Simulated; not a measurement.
**VN (Fm-3m): equation of state**

How stiff is VN (Fm-3m)? Energies and pressures are computed at volumes on both sides of the relaxed cell and fitted.

Method: DFT PBE, scalar-relativistic, plane waves, PAW.

Spin polarisation is switched off on purpose.

**1. The starting structure**

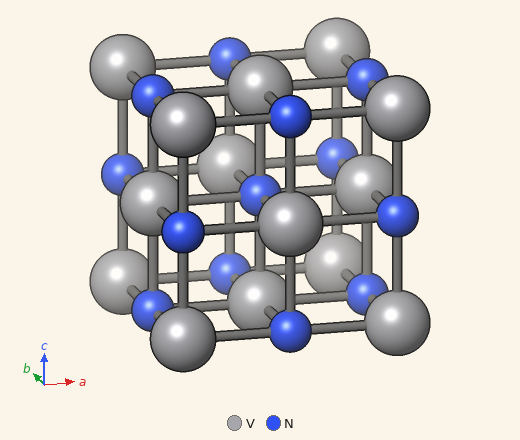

Start, viewed slightly off an axis; vanadium grey, nitrogen blue. Atoms on the faces are drawn again on the opposite ones. The cell drawn here is the conventional one, which holds 4 of the cells typed in the input.

As a file:

```xyz
2
Lattice="0.0000 2.0583 2.0583 2.0583 0.0000 2.0583 2.0583 2.0583 0.0000" Properties=species:S:1:pos:R:3 pbc="T T T"
V     0.0000    0.0000    0.0000
N     2.0583    2.0583    2.0583
```

This cell comes from an earlier session at PBE: 8.720 Å³/atom at 0.00 GPa, on a 14×14×14 mesh.

Volume factors to run: 0.980, 1.020, 0.960, 1.040.

**2. Volume × 0.980**

Input file input.yaml:

```yaml
crystal:
  lattice:
    - [0.0, 2.044490596, 2.044490596]
    - [2.044490596, 0.0, 2.044490596]
    - [2.044490596, 2.044490596, 0.0]
  atoms:
    - { symbol: V, position: [0.0, 0.0, 0.0] }
    - { symbol: "N", position: [0.5, 0.5, 0.5] }
basis:
  ecutwfc: 420
  ecutrho_ratio: 4
kpoints:
  mp_grid: { grid: [14, 14, 14] }
hamiltonian:
  xc: pbe
scf:
  occupations: { method: gaussian, width: 0.05 }
output:
  forces: true
  stress: true
  eigenvalues: true
```

Started as:

```console
$ dft run input.yaml --threads 1 --pin off --max-ram 2560MiB --backend cpu --events-out ev --progress --plain --runs-dir out
```

The log of the run (excerpt; [...] marks lines left out):

```text
Warning: RAYON_NUM_THREADS=1 ignored (pool sized by the plan → 1); use --threads N
[...]
Pseudopotentials: kind: paw
Pseudopotential: V, paw, valence charge 13, recommended cutoff 420 eV (normal), V.paw
Pseudopotential: N, paw, valence charge 5, recommended cutoff 420 eV (normal), N.paw
Functional definition: PBE
[...]
Crystal: 2 atoms, lattice volume = 17.092 Å³
Basis set: ecut = 420 eV, 331 PW (Γ), exchange–correlation on 40×40×40 points (8 copies of the dense FFT grid, shifted against one another)
Bands: 13, of which v1, the nominal top of the filled ones, is band 9 counted from 1 (8 counted from 0)
Symmetry: 48 space group operations
Space group: Fm-3m (ITA 225), of the structure as read, at distance tolerance 2.6e-5 Å
k-points: 104 of 2744
[...]
SCF iter   1: F=—  HF=-3298.344134 eV  |F-HF|=—  |Δ(HF+E_count)|=         —  Δρ=3.56e-3  dr2=4.12e-4  ethr=1.77e-3  ⟨swp⟩=4.4  Hψ=13975  notcnv=0
[...]
SCF iter   6: F=-3298.344535 eV  HF=-3298.344535 eV  |F-HF|=1.77e-11  |Δ(HF+E_count)|=  4.01e-10  Δρ=4.96e-7  dr2=3.31e-11  ethr=4.60e-12  ⟨swp⟩=3.8  Hψ=6540  notcnv=0
[...]
SCF converged after 6 iterations
Free energy (F): -3298.344535 eV
[...]
E sigma→0 (E₀):  -3298.343615 eV
Entropy (-TS):   -0.001840 eV (-0.920 meV/atom)
Fermi energy:    19.001911 eV
[...]
--- Forces (eV/Å), atoms counted from 1 ---
  atom   1  V     -0.00000000     0.00000000     0.00000000
  atom   2  N      0.00000000     0.00000000     0.00000000
[...]
--- Stress (GPa, compression-positive) ---
        6.640766      -0.000000       0.000000
        0.000000       6.640766       0.000000
        0.000000       0.000000       6.640766
  P = ⅓ Tr σ = 6.6408 GPa (66.408 kbar)
--- Band table (eV; the first three rows and the last of 104) ---
  k-point 0: bands = ["-46.4246", "-20.0442", "-20.0442", "-20.0442", "0.8242", "16.7054", "16.7054", "16.7054", "17.3973", "17.3973", "17.3973", "18.5068", "18.5068", "25.2000", "33.0770", "38.9986", "38.9986"]
[...]
```

Run time: 5.7 s. Hardware: 1 thread of AMD EPYC (Zen 3), shared host; peak memory 0.33 GiB.

Read off: volume 8.546 Å³/atom, pressure 6.64 GPa, metallic.

**3. Volume × 1.020**

Edit input.yaml of step 2 so:

```diff
@@ -2,5 +2,5 @@
   lattice:
-    - [0.0, 2.044490596, 2.044490596]
-    - [2.044490596, 0.0, 2.044490596]
-    - [2.044490596, 2.044490596, 0.0]
+    - [0.0, 2.0719366978, 2.0719366978]
+    - [2.0719366978, 0.0, 2.0719366978]
+    - [2.0719366978, 2.0719366978, 0.0]
   atoms:
```

Started as:

```console
$ dft run input.yaml --threads 1 --pin off --max-ram 2560MiB --backend cpu --events-out ev --progress --plain --runs-dir out
```

The log of the run (excerpt; [...] marks lines left out):

```text
Warning: RAYON_NUM_THREADS=1 ignored (pool sized by the plan → 1); use --threads N
[...]
Pseudopotentials: kind: paw
Pseudopotential: V, paw, valence charge 13, recommended cutoff 420 eV (normal), V.paw
Pseudopotential: N, paw, valence charge 5, recommended cutoff 420 eV (normal), N.paw
Functional definition: PBE
[...]
Crystal: 2 atoms, lattice volume = 17.789 Å³
Basis set: ecut = 420 eV, 331 PW (Γ), exchange–correlation on 40×40×40 points (8 copies of the dense FFT grid, shifted against one another)
Bands: 13, of which v1, the nominal top of the filled ones, is band 9 counted from 1 (8 counted from 0)
Symmetry: 48 space group operations
Space group: Fm-3m (ITA 225), of the structure as read, at distance tolerance 2.6e-5 Å
k-points: 104 of 2744
[...]
SCF iter   1: F=—  HF=-3298.344663 eV  |F-HF|=—  |Δ(HF+E_count)|=         —  Δρ=3.59e-3  dr2=3.95e-4  ethr=1.77e-3  ⟨swp⟩=4.4  Hψ=13797  notcnv=0
[...]
SCF iter   6: F=-3298.345066 eV  HF=-3298.345066 eV  |F-HF|=6.37e-12  |Δ(HF+E_count)|=  4.55e-13  Δρ=5.17e-7  dr2=2.34e-11  ethr=2.30e-12  ⟨swp⟩=3.8  Hψ=5616  notcnv=0
[...]
SCF converged after 6 iterations
Free energy (F): -3298.345066 eV
[...]
E sigma→0 (E₀):  -3298.344076 eV
Entropy (-TS):   -0.001981 eV (-0.990 meV/atom)
Fermi energy:    18.126421 eV
[...]
--- Forces (eV/Å), atoms counted from 1 ---
  atom   1  V     -0.00000000     0.00000000    -0.00000000
  atom   2  N      0.00000000    -0.00000000    -0.00000000
[...]
--- Stress (GPa, compression-positive) ---
       -5.966333      -0.000000       0.000000
        0.000000      -5.966333       0.000000
        0.000000       0.000000      -5.966333
  P = ⅓ Tr σ = -5.9663 GPa (-59.663 kbar)
--- Band table (eV; the first three rows and the last of 104) ---
  k-point 0: bands = ["-47.2931", "-20.9343", "-20.9343", "-20.9343", "0.2685", "15.9212", "15.9212", "15.9212", "16.6202", "16.6202", "16.6202", "17.6627", "17.6627", "23.8728", "32.1152", "37.6477", "37.6477"]
[...]
```

Run time: 5 s. Hardware: 1 thread of AMD EPYC (Zen 3), shared host; peak memory 0.33 GiB.

Result: volume 8.895 Å³/atom, pressure -5.97 GPa, metallic.

**4. Volume × 0.960**

Edit input.yaml of step 3 so:

```diff
@@ -2,5 +2,5 @@
   lattice:
-    - [0.0, 2.0719366978, 2.0719366978]
-    - [2.0719366978, 0.0, 2.0719366978]
-    - [2.0719366978, 2.0719366978, 0.0]
+    - [0.0, 2.0304867963, 2.0304867963]
+    - [2.0304867963, 0.0, 2.0304867963]
+    - [2.0304867963, 2.0304867963, 0.0]
   atoms:
```

Started as:

```console
$ dft run input.yaml --threads 1 --pin off --max-ram 2560MiB --backend cpu --events-out ev --progress --plain --runs-dir out
```

The log of the run (excerpt; [...] marks lines left out):

```text
Warning: RAYON_NUM_THREADS=1 ignored (pool sized by the plan → 1); use --threads N
[...]
Pseudopotentials: kind: paw
Pseudopotential: V, paw, valence charge 13, recommended cutoff 420 eV (normal), V.paw
Pseudopotential: N, paw, valence charge 5, recommended cutoff 420 eV (normal), N.paw
Functional definition: PBE
[...]
Crystal: 2 atoms, lattice volume = 16.743 Å³
Basis set: ecut = 420 eV, 331 PW (Γ), exchange–correlation on 40×40×40 points (8 copies of the dense FFT grid, shifted against one another)
Bands: 13, of which v1, the nominal top of the filled ones, is band 9 counted from 1 (8 counted from 0)
Symmetry: 48 space group operations
Space group: Fm-3m (ITA 225), of the structure as read, at distance tolerance 2.6e-5 Å
k-points: 104 of 2744
[...]
SCF iter   1: F=—  HF=-3298.321761 eV  |F-HF|=—  |Δ(HF+E_count)|=         —  Δρ=3.53e-3  dr2=4.65e-4  ethr=1.77e-3  ⟨swp⟩=4.4  Hψ=14030  notcnv=0
[...]
SCF iter   6: F=-3298.322159 eV  HF=-3298.322159 eV  |F-HF|=2.82e-11  |Δ(HF+E_count)|=  3.52e-10  Δρ=5.96e-7  dr2=4.06e-11  ethr=5.54e-12  ⟨swp⟩=3.8  Hψ=6532  notcnv=0
[...]
SCF converged after 6 iterations
Free energy (F): -3298.322159 eV
[...]
E sigma→0 (E₀):  -3298.321271 eV
Entropy (-TS):   -0.001777 eV (-0.889 meV/atom)
Fermi energy:    19.464155 eV
[...]
--- Forces (eV/Å), atoms counted from 1 ---
  atom   1  V     -0.00000000    -0.00000000    -0.00000000
  atom   2  N      0.00000000    -0.00000000    -0.00000000
[...]
--- Stress (GPa, compression-positive) ---
       14.027910       0.000000       0.000000
       -0.000000      14.027910      -0.000000
        0.000000       0.000000      14.027910
  P = ⅓ Tr σ = 14.0279 GPa (140.279 kbar)
--- Band table (eV; the first three rows and the last of 104) ---
  k-point 0: bands = ["-45.9672", "-19.5740", "-19.5740", "-19.5740", "1.1212", "17.1208", "17.1208", "17.1208", "17.8066", "17.8066", "17.8066", "18.9522", "18.9522", "25.9035", "33.5827", "39.7134", "39.7134"]
[...]
```

Wall time 5.5 s (1 thread of AMD EPYC (Zen 3), shared host); peak memory 0.33 GiB.

This gives: volume 8.371 Å³/atom, pressure 14.03 GPa, metallic.

**5. Volume × 1.040**

Edit input.yaml of step 4 so:

```diff
@@ -2,5 +2,5 @@
   lattice:
-    - [0.0, 2.0304867963, 2.0304867963]
-    - [2.0304867963, 0.0, 2.0304867963]
-    - [2.0304867963, 2.0304867963, 0.0]
+    - [0.0, 2.0853912092, 2.0853912092]
+    - [2.0853912092, 0.0, 2.0853912092]
+    - [2.0853912092, 2.0853912092, 0.0]
   atoms:
```

Started as:

```console
$ dft run input.yaml --threads 1 --pin off --max-ram 2560MiB --backend cpu --events-out ev --progress --plain --runs-dir out
```

The log of the run (excerpt; [...] marks lines left out):

```text
Warning: RAYON_NUM_THREADS=1 ignored (pool sized by the plan → 1); use --threads N
[...]
Pseudopotentials: kind: paw
Pseudopotential: V, paw, valence charge 13, recommended cutoff 420 eV (normal), V.paw
Pseudopotential: N, paw, valence charge 5, recommended cutoff 420 eV (normal), N.paw
Functional definition: PBE
[...]
Crystal: 2 atoms, lattice volume = 18.138 Å³
Basis set: ecut = 420 eV, 339 PW (Γ), exchange–correlation on 40×40×40 points (8 copies of the dense FFT grid, shifted against one another)
Bands: 13, of which v1, the nominal top of the filled ones, is band 9 counted from 1 (8 counted from 0)
Symmetry: 48 space group operations
Space group: Fm-3m (ITA 225), of the structure as read, at distance tolerance 2.6e-5 Å
k-points: 104 of 2744
[...]
SCF iter   1: F=—  HF=-3298.325724 eV  |F-HF|=—  |Δ(HF+E_count)|=         —  Δρ=3.54e-3  dr2=3.85e-4  ethr=1.77e-3  ⟨swp⟩=4.3  Hψ=13750  notcnv=0
[...]
SCF iter   6: F=-3298.326111 eV  HF=-3298.326111 eV  |F-HF|=9.09e-12  |Δ(HF+E_count)|=  8.87e-11  Δρ=6.44e-7  dr2=3.21e-11  ethr=4.90e-12  ⟨swp⟩=3.8  Hψ=5728  notcnv=0
[...]
SCF converged after 6 iterations
Free energy (F): -3298.326111 eV
[...]
E sigma→0 (E₀):  -3298.325081 eV
Entropy (-TS):   -0.002060 eV (-1.030 meV/atom)
Fermi energy:    17.711485 eV
[...]
--- Forces (eV/Å), atoms counted from 1 ---
  atom   1  V     -0.00000000     0.00000000     0.00000000
  atom   2  N      0.00000000    -0.00000000    -0.00000000
[...]
--- Stress (GPa, compression-positive) ---
      -11.326485       0.000000       0.000000
       -0.000000     -11.326485      -0.000000
        0.000000       0.000000     -11.326485
  P = ⅓ Tr σ = -11.3265 GPa (-113.265 kbar)
--- Band table (eV; the first three rows and the last of 104) ---
  k-point 0: bands = ["-47.7057", "-21.3560", "-21.3560", "-21.3560", "0.0080", "15.5500", "15.5500", "15.5500", "16.2511", "16.2511", "16.2511", "17.2624", "17.2624", "23.2461", "31.6571", "37.0070", "37.0070"]
[...]
```

Run time: 6 s. Hardware: 1 thread of AMD EPYC (Zen 3), shared host; peak memory 0.33 GiB.

In short: volume 9.069 Å³/atom, pressure -11.33 GPa, no gap.

**6. The fit**

Energies have the smearing extrapolated to zero and count from the lowest point.

| volume (Å³/atom) | energy (meV/atom) | pressure (GPa) | gap (eV) |
| --- | --- | --- | --- |
| 8.371 | 14.70 | 14.03 | metal |
| 8.546 | 3.52 | 6.64 | metal |
| 8.720 | 0.00 | 0.00 | metal |
| 8.895 | 3.29 | -5.97 | metal |
| 9.069 | 12.79 | -11.33 | metal |

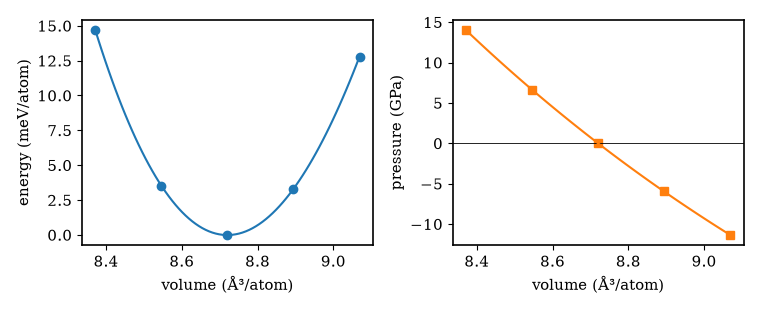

Energy and pressure against volume; lines are the Birch–Murnaghan fit to the energies.

**7. Outcome**

| quantity | value |
| --- | --- |
| V0 | 8.720 Å³/atom |
| B0 | 315 GPa |
| B0′ | 4.3 |
| scatter of the fit | 0.008 meV/atom |

In words: The fitted minimum lies at 8.72 Å³/atom, and the bulk modulus is 315 GPa, a stiff solid. One per cent of compression takes about 3.1 GPa. These are values at 0 K without zero-point motion. Spin polarisation wasn't allowed in this run.
